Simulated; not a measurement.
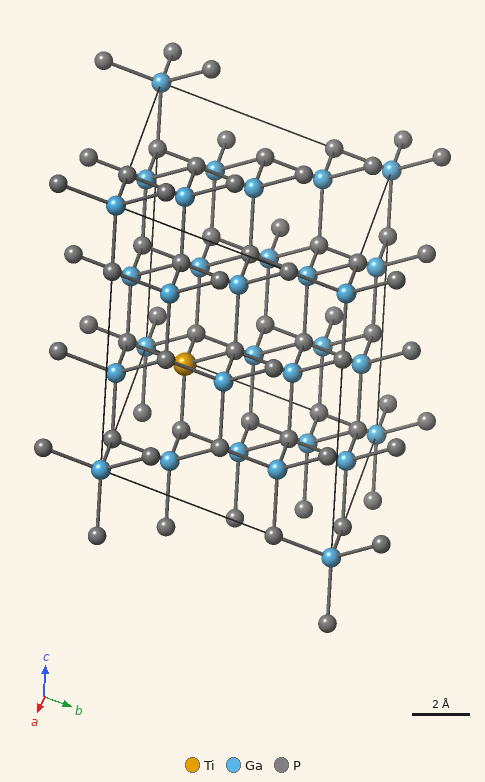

**Figure 1.** The input geometry (ball-and-stick view of the cell of the calculation, seen at an oblique angle; bonded neighbours outside the cell are drawn too). Near neighbours in the crystal (not all of them lie inside the picture): Ti has 4 P at 2.38 Å; Ga has 4 P at 2.38 Å; P has 3 Ga at 2.38 Å and 1 Ti at 2.38 Å; P has 4 Ga at 2.38 Å.

## Geometry relaxation of TiGa15P16 (part 1 of 2)

- system: TiGa15P16 (defect cell, 32 atoms in the cell)
- method: DFT, PBE, plane waves, PAW, spin-polarised

The structure derives from a Materials Project entry. The run did not end well. It belongs to a series of runs on one base structure; here: Ti on a Ga site (a), charge +0, atoms relaxed at the host's cell.

**The input**
```yaml
crystal:
  lattice:
    - [-5.5051169544, 5.5051169544, -5.5051169544]
    - [5.5051169544, -5.5051169544, -5.5051169544]
    - [-5.5051169544, -5.5051169544, 5.5051169544]
  atoms:
    - { symbol: Ti, position: [0.5, 0.25, 0.25], spin: 2.0 }
    - { symbol: Ga, position: [0.25, 0.25, 0.5] }
    - { symbol: Ga, position: [0.0, 0.25, 0.75] }
    - { symbol: Ga, position: [0.75, 0.0, 0.25] }
    - { symbol: Ga, position: [0.75, 0.25, 0.0] }
    - { symbol: Ga, position: [0.5, 0.0, 0.5] }
    - { symbol: Ga, position: [0.25, 0.0, 0.75] }
    - { symbol: Ga, position: [0.0, 0.75, 0.25] }
    - { symbol: Ga, position: [1.0, 1.0, 1.0] }
    - { symbol: Ga, position: [0.75, 0.75, 0.5] }
    - { symbol: Ga, position: [0.5, 0.75, 0.75] }
    - { symbol: Ga, position: [0.25, 0.5, 0.25] }
    - { symbol: Ga, position: [0.25, 0.75, 0.0] }
    - { symbol: Ga, position: [0.0, 0.5, 0.5] }
    - { symbol: Ga, position: [0.75, 0.5, 0.75] }
    - { symbol: Ga, position: [0.5, 0.5, 0.0] }
    - { symbol: P, position: [0.5, 0.0, 0.25] }
    - { symbol: P, position: [0.25, 0.0, 0.5] }
    - { symbol: P, position: [0.0, 0.0, 0.75] }
    - { symbol: P, position: [0.75, 0.75, 0.25] }
    - { symbol: P, position: [0.75, 0.0, 0.0] }
    - { symbol: P, position: [0.5, 0.75, 0.5] }
    - { symbol: P, position: [0.25, 0.75, 0.75] }
    - { symbol: P, position: [0.0, 0.5, 0.25] }
    - { symbol: P, position: [0.0, 0.75, 0.0] }
    - { symbol: P, position: [0.75, 0.5, 0.5] }
    - { symbol: P, position: [0.5, 0.5, 0.75] }
    - { symbol: P, position: [0.25, 0.25, 0.25] }
    - { symbol: P, position: [0.25, 0.5, 0.0] }
    - { symbol: P, position: [0.0, 0.25, 0.5] }
    - { symbol: P, position: [0.75, 0.25, 0.75] }
    - { symbol: P, position: [0.5, 0.25, 0.0] }
  host:
    lattice:
      - [0.0, 2.7525584772, 2.7525584772]
      - [2.7525584772, 0.0, 2.7525584772]
      - [2.7525584772, 2.7525584772, 0.0]
    atoms:
      - { symbol: Ga, position: [0.0, 0.0, 0.0] }
      - { symbol: P, position: [0.75, 0.75, 0.75] }
basis:
  ecutwfc: 420
  xc_grid: 2
kpoints:
  mp_grid: { grid: [2, 2, 2], shift: [0.5, 0.5, 0.5] }
hamiltonian:
  xc: pbe
scf:
  occupations: { method: gaussian, width: 0.01 }
output:
  forces: true
  stress: false
  eigenvalues: true
  populations: true
  charged_corrections:
    defect_position: [0.5, 0.25, 0.25]
    epsilon: [[12.8536, 0.0, 0.0], [0.0, 12.8536, 0.0], [0.0, 0.0, 12.8536]]
  write_density: true
  write_potential: true
  elf: true
  volumetric_format: npy
magnetization:
  spin_polarized: true
relax:
  adjacent_minimum: "off"
  f_tol: 0.025
  max_steps: 1
```

Run on 4 threads of Intel Xeon @ 2.70GHz, 189 GiB of memory available, shared host.

Launch command:
```bash
dft run input.yaml --threads 4 --pin off --max-ram 8192MiB --backend cpu --events-out ev --progress --plain --runs-dir out
```

**Output**
```
Engine: dft, x86_64-unknown-linux-gnu
Pseudopotentials: kind: paw
Pseudopotential: Ti, paw, valence charge 12, recommended cutoff 420 eV (normal), Ti.paw
Pseudopotential: Ga, paw, valence charge 13, recommended cutoff 420 eV (normal), Ga.paw
Pseudopotential: P, paw, valence charge 5, recommended cutoff 420 eV (normal), P.paw
Functional definition: PBE
  parameter kappa = 0.804
  parameter beta = 0.06672455060314922
  exchange = pbe_x(kappa = kappa, mu = beta*pi^2/3)
  correlation = pbe_c(beta = beta)
Crystal: 32 atoms, lattice volume = 667.359 Å³
Basis set: ecut = 420 eV, 13067 PW (Γ), exchange–correlation on 128×128×128 points (8 copies of the dense FFT grid, shifted against one another)
Bands: 177, of which v1, the nominal top of the filled ones, is band 144 counted from 1 (143 counted from 0)
Symmetry: 24 space group operations
Space group: I-43m (ITA 217), of the structure as read, at distance tolerance 8.7e-5 Å
Magnetic group: BNS 217.78 (UNI 1580), of the structure as read, at distance tolerance 8.7e-5 Å
k-points: 2 of 8 (time reversal used)
Non-local potential: Ti, projectors of the file, l = 0: 3, l = 1: 2, l = 2: 3, l = 3: 1
Non-local potential: Ga, projectors of the file, l = 0: 2, l = 1: 2, l = 2: 3, l = 3: 1
Non-local potential: P, projectors of the file, l = 0: 2, l = 1: 2, l = 2: 2
PAW form: soft (Blöchl's): semilocal exchange-correlation on the pseudo side does not see the compensation charge
PAW one-centre angular grid: Ti, 590 points (default); XC on 64 Gauss nodes
PAW one-centre angular grid: Ga, 590 points (default); XC on 64 Gauss nodes
PAW one-centre angular grid: P, 110 points (default); XC on 64 Gauss nodes
Initial density: superposition of atomic densities (chi_scale 0.1, normalization cell, long waves kept (reshape's long-wave potential 0.09 eV rms))
Starting moments: Σ|m| = 2 μB on 1 of 32 sites
Initial wavefunctions: pseudopotential atomic-orbital guess
Functional: x = pbe(κ = 0.804, μ = 0.2195149727645171), c = pbe(β = 0.06672455060314922)
SCF iter   1: F=—  HF=-71353.590147 eV  |F-HF|=—  |Δ(HF+E_count)|=         —  Δρ=2.57e-2 (↑2.22e-2 ↓2.57e-2)  dr2=2.43e1  dr2_m=1.91e-1  M=1.000 μB ∫|m|=1.864 μB  β_m=0.30  ethr=3.10e-3  ⟨swp⟩=7.5  Hψ=3160  notcnv=0  defer=30
Mixer restart at iter 1: flushing history
preconditioner: auto → Kerker (q_TF=auto, 2.370 Å⁻¹)  [metal: Δε(μ)=0.000 eV  Ē_g=12.733 eV  σ=0.010 eV  W_gap=0.01  n_scr=140 (ndim 8)  ℏωp=24.0 eV  f_vac=0.000  D(μ)=28.21/eV (n_scr^D=224)]
spin=Collinear: Kerker preconditioning applied to the charge; magnetization (m = ρ↑ − ρ↓) channel mixes plain (no charge-response kernel on spin).
SCF iter   2: F=—  HF=-71351.482205 eV  |F-HF|=—  |Δ(HF+E_count)|=    2.11e0  Δρ=1.95e-2 (↑1.70e-2 ↓1.95e-2)  dr2=1.42e1  dr2_m=1.41e-1  M=1.000 μB ∫|m|=1.764 μB  β_m=0.65  ethr=3.10e-3  ⟨swp⟩=2.5  Hψ=849  notcnv=0  defer=112
SCF iter   3: F=—  HF=-71349.240977 eV  |F-HF|=—  |Δ(HF+E_count)|=    2.24e0  Δρ=5.89e-3 (↑5.89e-3 ↓5.66e-3)  dr2=1.37e0  dr2_m=2.21e-2  M=1.000 μB ∫|m|=1.446 μB  β_m=0.58  ethr=3.10e-3  ⟨swp⟩=4.0  Hψ=1436  notcnv=0  defer=112
SCF iter   4: F=—  HF=-71348.772910 eV  |F-HF|=—  |Δ(HF+E_count)|=   4.68e-1  Δρ=3.25e-3 (↑3.25e-3 ↓2.10e-3)  dr2=3.00e-1  dr2_m=1.01e-2  M=1.000 μB ∫|m|=1.320 μB  β_m=0.78  ethr=4.77e-4  ⟨swp⟩=3.8  Hψ=1434  notcnv=0  defer=106
SCF iter   5: F=—  HF=-71348.957335 eV  |F-HF|=—  |Δ(HF+E_count)|=         —  Δρ=1.42e-3 (↑1.42e-3 ↓9.05e-4)  dr2=4.91e-2  dr2_m=3.44e-3  M=1.000 μB ∫|m|=1.182 μB  β_m=0.78  ethr=1.04e-4  ⟨swp⟩=3.0  Hψ=1336  notcnv=0  defer=106
Mixer restart at iter 5: flushing history
preconditioner: auto → Resta (q_TF=auto, 2.370 Å⁻¹)  ε∞=4.2  [insulator: Δε(μ)=0.175 eV  Ē_g=13.452 eV  σ=0.010 eV  W_gap=0.67  n_scr=140 (ndim 8)  ℏωp=24.0 eV  f_vac=0.000  D(μ)=38.94/eV (n_scr^D=380)  ε∞_Penn≈4.2]
spin=Collinear: Resta preconditioning applied to the charge; magnetization (m = ρ↑ − ρ↓) channel mixes plain (no charge-response kernel on spin).
SCF iter   6: F=—  HF=-71348.963557 eV  |F-HF|=—  |Δ(HF+E_count)|=   6.22e-3  Δρ=6.46e-4 (↑5.36e-4 ↓6.46e-4)  dr2=1.26e-2  dr2_m=1.39e-4  M=1.000 μB ∫|m|=1.166 μB  β_m=0.87  ethr=1.71e-5  ⟨swp⟩=3.0  Hψ=1331  notcnv=0  defer=106
SCF iter   7: F=—  HF=-71348.969961 eV  |F-HF|=—  |Δ(HF+E_count)|=   6.40e-3  Δρ=4.82e-4 (↑4.82e-4 ↓2.68e-4)  dr2=4.75e-3  dr2_m=1.41e-4  M=1.000 μB ∫|m|=1.155 μB  β_m=0.83  ethr=4.38e-6  ⟨swp⟩=3.2  Hψ=1387  notcnv=0  defer=106
SCF iter   8: F=—  HF=-71348.971389 eV  |F-HF|=—  |Δ(HF+E_count)|=   1.43e-3  Δρ=1.03e-4 (↑1.03e-4 ↓9.40e-5)  dr2=2.75e-4  dr2_m=1.59e-6  M=1.000 μB ∫|m|=1.150 μB  β_m=0.82  ethr=1.66e-6  ⟨swp⟩=2.2  Hψ=1312  notcnv=0  defer=106
SCF iter   9: F=—  HF=-71348.971574 eV  |F-HF|=—  |Δ(HF+E_count)|=   1.85e-4  Δρ=3.21e-5 (↑3.15e-5 ↓3.21e-5)  dr2=3.16e-5  dr2_m=2.74e-7  M=1.000 μB ∫|m|=1.149 μB  β_m=0.74  ethr=9.57e-8  ⟨swp⟩=2.2  Hψ=1268  notcnv=0  defer=106
SCF iter  10: F=—  HF=-71348.971583 eV  |F-HF|=—  |Δ(HF+E_count)|=   8.34e-6  Δρ=1.75e-5 (↑1.72e-5 ↓1.75e-5)  dr2=1.33e-5  dr2_m=4.59e-8  M=1.000 μB ∫|m|=1.148 μB  β_m=0.80  ethr=1.10e-8  ⟨swp⟩=2.2  Hψ=1285  notcnv=0  defer=106
SCF iter  11: F=—  HF=-71348.971589 eV  |F-HF|=—  |Δ(HF+E_count)|=   6.57e-6  Δρ=8.03e-6 (↑8.03e-6 ↓4.22e-6)  dr2=1.35e-6  dr2_m=5.96e-8  M=1.000 μB ∫|m|=1.149 μB  β_m=0.75  ethr=4.63e-9  ⟨swp⟩=2.0  Hψ=1280  notcnv=0  defer=106
SCF iter  12: F=—  HF=-71348.971590 eV  |F-HF|=—  |Δ(HF+E_count)|=   4.75e-7  Δρ=4.03e-6 (↑4.03e-6 ↓1.50e-6)  dr2=2.92e-7  dr2_m=1.41e-8  M=1.000 μB ∫|m|=1.149 μB  β_m=0.88  ethr=4.70e-10  ⟨swp⟩=3.0  Hψ=1457  notcnv=0  defer=106
SCF iter  13: F=—  HF=-71348.971590 eV  |F-HF|=—  |Δ(HF+E_count)|=   1.63e-7  Δρ=7.03e-7 (↑7.03e-7 ↓4.29e-7)  dr2=1.54e-8  dr2_m=2.80e-10  M=1.000 μB ∫|m|=1.149 μB  β_m=0.94  ethr=1.02e-10  ⟨swp⟩=2.0  Hψ=1280  notcnv=0  defer=106
SCF iter  14: F=-71348.971590 eV  HF=-71348.971590 eV  |F-HF|=5.62e-9  |Δ(HF+E_count)|=   8.43e-9  Δρ=4.14e-7 (↑4.14e-7 ↓2.68e-7)  dr2=5.81e-9  dr2_m=5.44e-11  M=1.000 μB ∫|m|=1.149 μB  ethr=5.37e-12  ⟨swp⟩=18.0  Hψ=6148  notcnv=0
SCF 1 converged in 14 iterations: F = -71348.971590 eV  dr2 = 5.81e-9
  greatest PAW one-centre occupation: 0.999 electrons in one spin orbital (limit 2), on the Ti atom at site 0 (counted from 0), in its partial waves of l = 0
relax step   1: F+E_penalty+E_count = -71348.97158976 eV  Δ(F+E_penalty+E_count) = +0.000e0 eV  max|allowed force component| = 2.057e-1 eV/Å  Δτ_max = 0.0000 Å  (14 SCF iters, accepted)
```

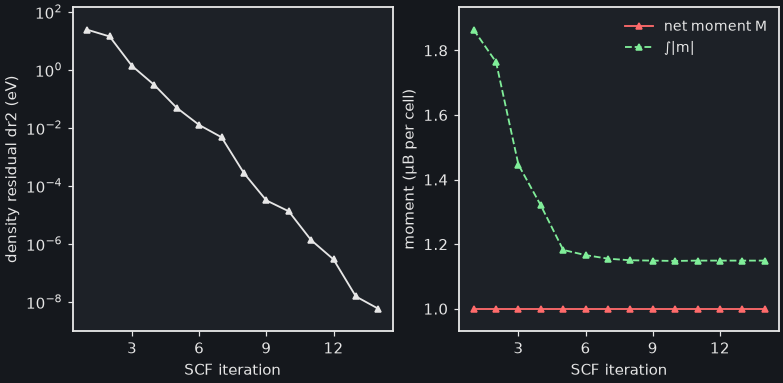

**Figure 2.** Convergence of the self-consistent field: density residual dr2 and magnetic moment against the SCF iteration. The residual is still falling at the last step (down to 6 × 10⁻⁹), so the run was stopped before it got there. The net moment stays at 1.0 μB per cell.

```
Step failed. What follows is not a result of the run: it is the report of the last solve that finished, which converged after 14 SCF iterations.
Magnetization: 1.0000 μB (144.0000 up, 143.0000 down)
Absolute magnetization: 1.1403 μB (∫|ρ↑−ρ↓|, with the PAW one-centre terms)
Spin contamination: 0.0115 ħ² per cell (⟨S²⟩ above its minimum at these occupations)
Per-site moments (μB) at R_I (Å): [(0.58883254784426, 0.9833115462461813), (0.004480263153820645, 0.9833115462461811), (0.0011527508356796515, 0.9833115462461811), (0.004480263153820334, 0.9833115462461811), (0.004480263153820803, 0.9833115462461811), (0.004480263153820481, 0.9833115462461811), (0.004480263153820405, 0.9833115462461811), (0.0011527508356795008, 0.9833115462461811), (0.004480263153820389, 0.9833115462461808), (0.004480263153820486, 0.9833115462461811), (0.0011527508356794429, 0.983311546246181), (0.004480263153820474, 0.9833115462461813), (0.004480263153820476, 0.9833115462461811), (0.004480263153820607, 0.9833115462461811), (0.004480263153820588, 0.983311546246181), (0.004480263153820562, 0.9833115462461811), (-0.009027122663875864, 0.9833115462461811), (0.0013439343155914074, 0.9833115462461811), (0.0013439343155914934, 0.9833115462461817), (0.001343934315591593, 0.9833115462461811), (0.001343934315591543, 0.9833115462461816), (0.0013439343155915479, 0.983311546246181), (0.0013439343155915182, 0.9833115462461811), (0.0013439343155915117, 0.9833115462461811), (0.001343934315591507, 0.9833115462461816), (-0.009027122663875767, 0.983311546246181), (0.0013439343155915806, 0.9833115462461811), (-0.009027122663875816, 0.9833115462461808), (0.0013439343155914943, 0.9833115462461811), (0.0013439343155914336, 0.9833115462461811), (0.0013439343155914553, 0.9833115462461811), (-0.009027122663875939, 0.9833115462461811)]
Free energy (F): -71348.971590 eV
Harris-Foulkes:  -71348.971590 eV  (|F-HF|=5.62e-9)
Internal energy: -71348.969632 eV  (E = F + TS)
E sigma→0 (E₀):  -71348.970611 eV
Entropy (-TS):   -0.001958 eV (-0.061 meV/atom)
Fermi energy:    7.549428 eV
--- Per-component energies (eV) ---
  E_band       = -1162.992658
  E_kinetic    = 3126.239453
  E_local      = -34536.064829  (includes V_loc(G=0)·N_el)
  E_nonlocal   = 6926.036257
  E_hartree    = 15874.538848
  E_xc         = -2114.327076
  E_vxc        = -1959.604483  (∫ρ·V_xc dr)
  E_paw        = -39995.450096  (= ΣΔE_a)
  E_vpaw       = -6468.677870  (= ΣTr[D̂ρ^β])
  E_aug_tail   = -0.001152  (compensation charges beyond the density's cutoff)
  E_ewald      = -20629.941035
  E_smearing   = -0.001958  (= −TS)
  E_closure    = -0.000000  (closes the sum)
  Σ components = -71348.971590   (vs F -71348.971590, Δ=0.00e0)
```

Time and hardware: the PBE relaxation behind this (32 atoms in its input) lasted 52 s of wall time on 4 threads of Intel Xeon at 2.7 GHz. The machine was shared, and the program was a development build.
